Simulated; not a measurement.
# Single-point calculation, with input and output: ZrSe2 (part 1 of 2)

- system: ZrSe2 (3 atoms in the cell)
- method: DFT, HSE06, plane waves, PAW, no spin polarisation (unnamed code)

The structure derives from an entry of the Crystallography Open Database. The geometry comes from this level: r2scan-rvv10. Figures and captions count atoms from 1; the log counts them from 0 in places.

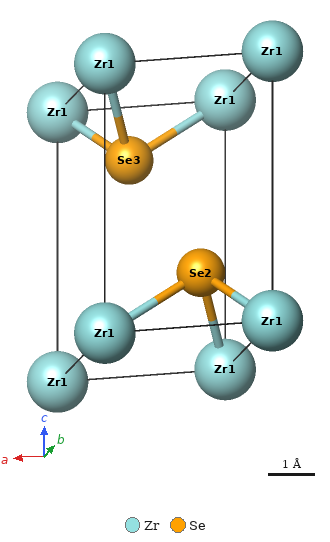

The structure as given in the input (ball-and-stick view of the cell of the calculation, seen at an oblique angle; atoms are numbered from 1 in the order of the input). Near neighbours in the crystal (not all of them lie inside the picture): Zr has 6 Se at 2.69 Å; Se has 3 Zr at 2.69 Å.

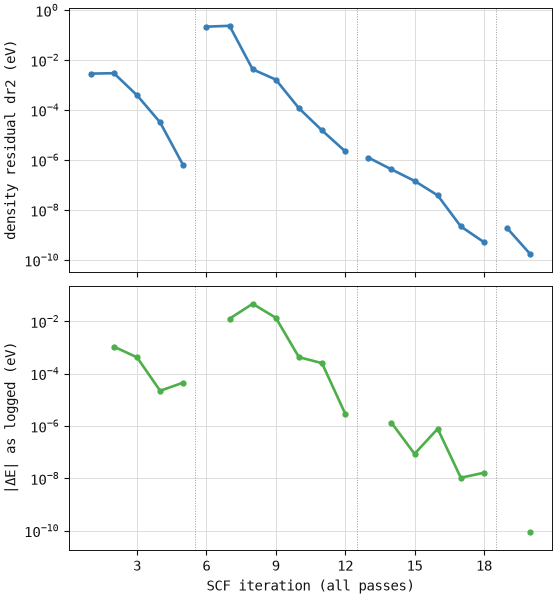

Convergence of the self-consistent field: density residual dr2 and size of the energy change against the SCF iteration. The run starts with a semilocal functional; after that each stretch between dotted lines is one SCF of the hybrid functional between two exact rebuilds of the exchange operator by the outer loop. Early passes are stopped at a loose threshold. The passes take 5, 7, 6 and 2 iterations.

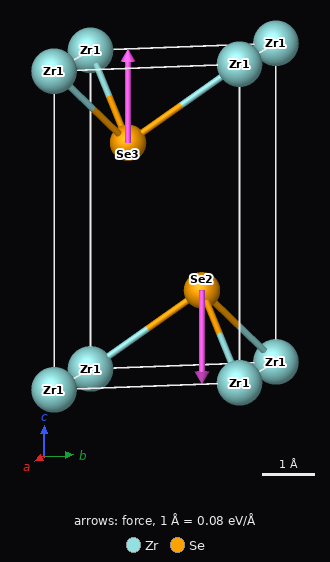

Forces on the atoms as pink arrows (ball-and-stick view of the cell of the calculation, seen slightly off an axis; atoms are numbered from 1 in the order of the input). The largest act on Se2, Se3 (0.15 eV/Å). The geometry is not a stationary point of this energy.

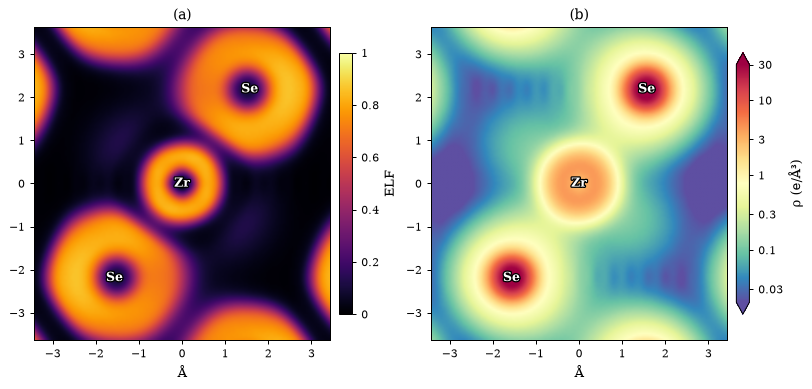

(a) electron localisation function; (b) valence electron density on the (110) plane of the conventional cell. Atoms in the plane: Zr and Se. Zr–Se (2.69 Å): ρ at the midpoint is about 0.4 e/Å³; the ELF is about 0.50 at the midpoint. Away from the nuclei the density in this plane falls to 0.009 e/Å³ at its lowest. The strong features right at Zr lie inside the PAW spheres (semicore, d or f shells) and say nothing about bonding. Core electrons are frozen (PAW), so the fields are smoothed inside the atomic spheres.

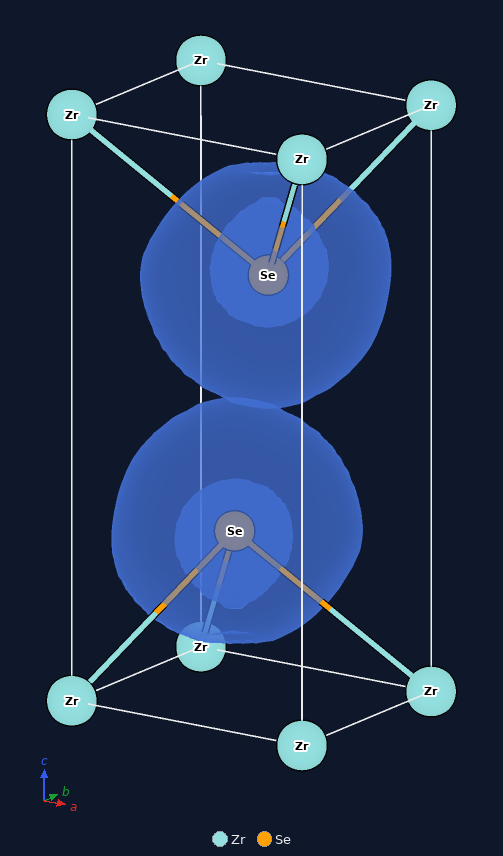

Isosurface of the ELF at 0.7 (blue), seen slightly off an axis. Core shells and regions of very low density are left out. Sticks mark near contacts. The outline is the cell set on symmetry axes. Values along the shortest contacts: Zr–Se (2.69 Å): the ELF is about 0.50 at the midpoint.

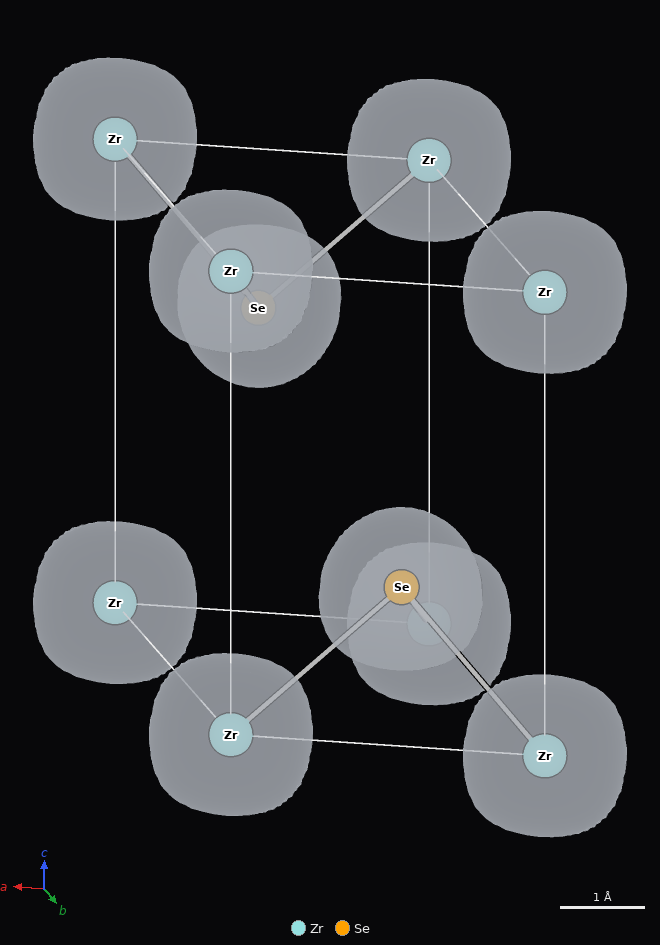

Isosurface of the valence pseudo-density at 0.6 e/Å³ (grey), seen at an oblique angle. Sticks mark near contacts. The outline is the cell set on symmetry axes. At this value the density breaks into separate islands; it holds about 75 % of the electrons treated as valence (semicore included). It is pinched off along the Zr–Se (2.69 Å) contacts. On the grid the lowest density along these lines, outside the cores, is 0.39 e/Å³ (Zr–Se, 2.69 Å).

These pictures come from the run below.

The input
```yaml
crystal:
  lattice:
    - [3.7893855234, 0.0, 0.0]
    - [-1.8946927617, 3.281704128, 0.0]
    - [0.0, 0.0, 6.1806783487]
  atoms:
    - { symbol: Zr, position: [0.0, 0.0, 0.0] }
    - { symbol: Se, position: [0.3333333333, 0.6666666667, 0.2537453251] }
    - { symbol: Se, position: [0.6666666667, 0.3333333333, 0.7462546749] }
kpoints:
  mp_grid: { grid: [6, 6, 2] }
  band_path:
    path:
      - [0.0, 0.0, 0.0]
      - [0.5, 0.0, 0.0]
      - [0.3333333333, 0.3333333333, 0.0]
      - [0.0, 0.0, 0.5]
      - [0.5, 0.0, 0.5]
      - [0.3333333333, 0.3333333333, 0.5]
      - [-0.041667, 0.005208, 0.0]
      - [0.0, 0.5, 0.5]
    npoints: 1
hamiltonian:
  xc: hse06
scf:
  occupations: { method: fixed }
  n_extra_bands: 4
output:
  forces: true
  stress: true
  eigenvalues: true
  write_density: true
  write_potential: true
  elf: true
  volumetric_format: npy
```

Launch command:
```bash
dft run input.yaml --threads 4 --pin off --max-ram 5529MiB --backend cpu --events-out ev --progress --plain --runs-dir out
```

Output
```
Warning: output.stress: scf.convergence.dr2_threshold = 1e-7 eV (the SCF's general default) is looser than the 3e-10 eV advised for a printed stress (1e-10 eV for each atom of the cell: 3). What an SCF threshold leaves in a stress goes as its square root, and in the free energy as the threshold itself, and one threshold admits the most on a small cell: of the crystals measured, under no hybrid functional and no lock of the moments, on runs that ended without the residual-converged pass, on stresses that held no estimate of that error, the worst erred by over 100 MPa in a component at 1e-7 eV an atom and by under 5 at 1e-10. Set scf.convergence.dr2_threshold to 3e-10 eV or tighter. The threshold is an SCF's pass mark: one that does not reach it within its budget of iterations ends unconverged, or closes short of it on a stop that the run arms, and scf.convergence.dr2_threshold's page says what that costs each kind of run
Warning: output.stress: scf.exx.energy_threshold = 1e-6 eV is looser than the 3e-8 eV advised for a stress under a hybrid functional (1e-8 eV for each atom of the cell: 3). Every SCF of the exchange loop can meet its threshold on dr2 while the loop round them stops early: no threshold on dr2 bounds what that leaves in the stress. Set scf.exx.energy_threshold to 3e-8 eV or tighter. The threshold is the loop's pass mark: a loop that does not reach it within its budget of cycles ends unconverged, and scf.exx.energy_threshold's page has the law
scf.n_extra_bands = 4 over 22 filled bands (N_el = 44.0): the run solves 26 bands
Engine: dft, aarch64-unknown-linux-gnu
Pseudopotentials: kind: paw
Pseudopotential: Zr, paw, valence charge 12, recommended cutoff 420 eV (normal), Zr.paw
Pseudopotential: Se, paw, valence charge 16, recommended cutoff 420 eV (normal), Se.paw
Functional definition: HSE06
  parameter a = 0.25
  parameter omega = 0.11/bohr
  exchange = pbe_x - a*pbe_x_sr(omega) + a*exact_x_sr(omega)
  correlation = pbe_c
davidson cushion auto → on  (no smearing: the cushion is to keep the highest requested band from converging to the state above it; pin scf.eigensolver.cushion to override)
Crystal: 3 atoms, lattice volume = 76.861 Å³
Basis set: ecut = 420 eV, 1521 PW (Γ), exchange–correlation on 54×54×90 points (8 copies of the dense FFT grid, shifted against one another)
Bands: 26, of which v1, the nominal top of the filled ones, is band 22 counted from 1 (21 counted from 0)
Symmetry: 12 space group operations
Space group: P-3m1 (ITA 164), of the structure as read, at distance tolerance 4.3e-5 Å
k-points: 14 of 72
Non-local potential: Zr, projectors of the file, l = 0: 3, l = 1: 2, l = 2: 2, l = 3: 2
Non-local potential: Se, projectors of the file, l = 0: 2, l = 1: 2, l = 2: 3, l = 3: 1
PAW form: soft (Blöchl's): semilocal exchange-correlation on the pseudo side does not see the compensation charge
PAW frozen core: Zr, regenerated for the run's functional, and the local potential with it (the file was generated under x = pbe(κ = 0.804, μ = 0.2195149727645171), c = pbe(β = 0.06672455060314922))
PAW frozen core: Se, regenerated for the run's functional, and the local potential with it (the file was generated under x = pbe(κ = 0.804, μ = 0.2195149727645171), c = pbe(β = 0.06672455060314922))
PAW one-centre angular grid: Zr, 590 points (default); XC on 64 Gauss nodes
PAW one-centre angular grid: Se, 590 points (default); XC on 64 Gauss nodes
Initial density: superposition of atomic densities (neutral atoms: chi_scale 0, normalization atom), corrected by the library's trained network
Initial wavefunctions: pseudopotential atomic-orbital guess
Functional: x = pbe(κ = 0.804, μ = 0.2195149727645171), c = pbe(β = 0.06672455060314922), warm-up for x = pbe(κ = 0.804, μ = 0.2195149727645171) + 0.25 (exact − pbe) at short range (hse, ω = 0.20786987370883472 Å⁻¹), c = pbe(β = 0.06672455060314922); HSE06 as pw.x's `hse` composes it (authors' and Libxc's form: `xc: wpbeh`)
SCF iter   1: F=—  HF=-15126.017269 eV  |F-HF|=—  |Δ(HF+E_count)|=         —  Δρ=1.58e-3  dr2=2.86e-3  ethr=1.77e-3  ⟨swp⟩=5.3  Hψ=1415  notcnv=0
preconditioner: auto → none  [insulator: Δε(μ)=0.319 eV  Ē_g=7.448 eV  n_scr=22 (ndim 8)  ℏωp=16.9 eV  f_vac=0.059]
SCF iter   2: F=—  HF=-15126.018337 eV  |F-HF|=—  |Δ(HF+E_count)|=   1.07e-3  Δρ=1.16e-3  dr2=2.98e-3  ethr=6.50e-6  ⟨swp⟩=4.1  Hψ=1253  notcnv=0  defer=2
SCF iter   3: F=—  HF=-15126.017919 eV  |F-HF|=—  |Δ(HF+E_count)|=   4.18e-4  Δρ=5.22e-4  dr2=3.90e-4  ethr=6.50e-6  ⟨swp⟩=3.6  Hψ=904  notcnv=0
iter 4 solved again at ethr=7.34e-8 eV; its pass at ethr=8.85e-7 eV (dr2=3.23e-5 eV) is discarded
SCF iter   4: F=—  HF=-15126.017941 eV  |F-HF|=—  |Δ(HF+E_count)|=   2.20e-5  Δρ=2.55e-4  dr2=3.19e-5  ethr=7.34e-8  ⟨swp⟩=2.3  Hψ=1663  notcnv=0
SCF iter   5: F=-15126.017988 eV  HF=-15126.017986 eV  |F-HF|=1.90e-6  |Δ(HF+E_count)|=   4.52e-5  Δρ=4.43e-5  dr2=6.08e-7  ethr=7.24e-8  ⟨swp⟩=3.0  Hψ=953  notcnv=0
SCF 1 stopped early in 5 iterations: F = -15126.017988 eV  dr2 = 6.08e-7
  greatest PAW one-centre occupation: 1.000 electrons in one spin orbital (limit 2), on the Se atom at site 2 (counted from 0), in its partial waves of l = 2
Initial density: handed on by an earlier stage of this run
Initial wavefunctions: those handed on with the density
Functional: x = pbe(κ = 0.804, μ = 0.2195149727645171) + 0.25 (exact − pbe) at short range (hse, ω = 0.20786987370883472 Å⁻¹), c = pbe(β = 0.06672455060314922); HSE06 as pw.x's `hse` composes it (authors' and Libxc's form: `xc: wpbeh`)
Exchange kernel: α = 0.2500, screened, ω = 0.2079 Å⁻¹, Wigner–Seitz truncation, v(0) = 1026.1866 eV·Å³, q-mesh 6×6×2, nearest image of the exchange supercell L = 12.36 Å, pair-density grid 18×18×27, without the augmentation charges, whose exchange is taken in its separable form by FFT convolution over the k-point mesh (sized by the pseudopotential files, 24×24×45 at the most), smooth part of the exact exchange by density-matrix convolution
Frozen-core exchange: fock
SCF iter   1: F=—  HF=-15131.681648 eV  |F-HF|=—  |Δ(HF+E_count)|=         —  Δρ=9.07e-3  dr2=2.17e-1  ethr=1.38e-8  ⟨swp⟩=9.7  Hψ=2328  notcnv=0
preconditioner: auto → none  [insulator: Δε(μ)=1.183 eV  Ē_g=9.000 eV  n_scr=22 (ndim 8)  ℏωp=16.9 eV  f_vac=0.060]
SCF iter   2: F=—  HF=-15131.669178 eV  |F-HF|=—  |Δ(HF+E_count)|=   1.25e-2  Δρ=8.96e-3  dr2=2.35e-1  ethr=1.38e-8  ⟨swp⟩=7.8  Hψ=2317  notcnv=0
SCF iter   3: F=—  HF=-15131.622610 eV  |F-HF|=—  |Δ(HF+E_count)|=   4.66e-2  Δρ=2.00e-3  dr2=4.25e-3  ethr=1.38e-8  ⟨swp⟩=7.5  Hψ=2114  notcnv=0
SCF iter   4: F=—  HF=-15131.636210 eV  |F-HF|=—  |Δ(HF+E_count)|=   1.36e-2  Δρ=1.39e-3  dr2=1.65e-3  ethr=1.38e-8  ⟨swp⟩=5.4  Hψ=1729  notcnv=0
SCF iter   5: F=—  HF=-15131.635784 eV  |F-HF|=—  |Δ(HF+E_count)|=   4.26e-4  Δρ=5.18e-4  dr2=1.18e-4  ethr=1.38e-8  ⟨swp⟩=5.2  Hψ=1544  notcnv=0
SCF iter   6: F=—  HF=-15131.636034 eV  |F-HF|=—  |Δ(HF+E_count)|=   2.50e-4  Δρ=1.45e-4  dr2=1.52e-5  ethr=1.38e-8  ⟨swp⟩=5.1  Hψ=1293  notcnv=0
SCF iter   7: F=-15131.636031 eV  HF=-15131.636031 eV  |F-HF|=8.44e-8  |Δ(HF+E_count)|=   2.92e-6  Δρ=1.78e-5  dr2=2.23e-6  ethr=1.38e-8  ⟨swp⟩=3.0  Hψ=942  notcnv=0
SCF 2 stopped early in 7 iterations: F = -15131.636031 eV  dr2 = 2.23e-6
  Residual-converged pass: ⟨swp⟩=3.8  Hψ=1099  notcnv=0  max |occ|·‖R‖ = 6.6e-6 eV (tolerance 6.7e-6 eV)  dr2=2.24e-6  dr2_onsite=2.20e-8  max |Δocc| = 0.0e0
hybrid outer 1: dexx = +1.680e-2 eV, tail = 1.20e-4 eV
Exchange kernel: α = 0.2500, screened, ω = 0.2079 Å⁻¹, Wigner–Seitz truncation, v(0) = 1026.1866 eV·Å³, q-mesh 6×6×2, nearest image of the exchange supercell L = 12.36 Å, pair-density grid 18×18×27, without the augmentation charges, whose exchange is taken in its separable form by FFT convolution over the k-point mesh (sized by the pseudopotential files, 24×24×45 at the most), smooth part of the exact exchange by density-matrix convolution
Frozen-core exchange: fock
```

Timing: the HSE06 single point behind this (3 atoms in its input) took 37 s of wall time on 4 threads of Arm Neoverse V2, with a peak memory of 1.3 GiB. The host was shared with other jobs. The unnamed code was a development build.
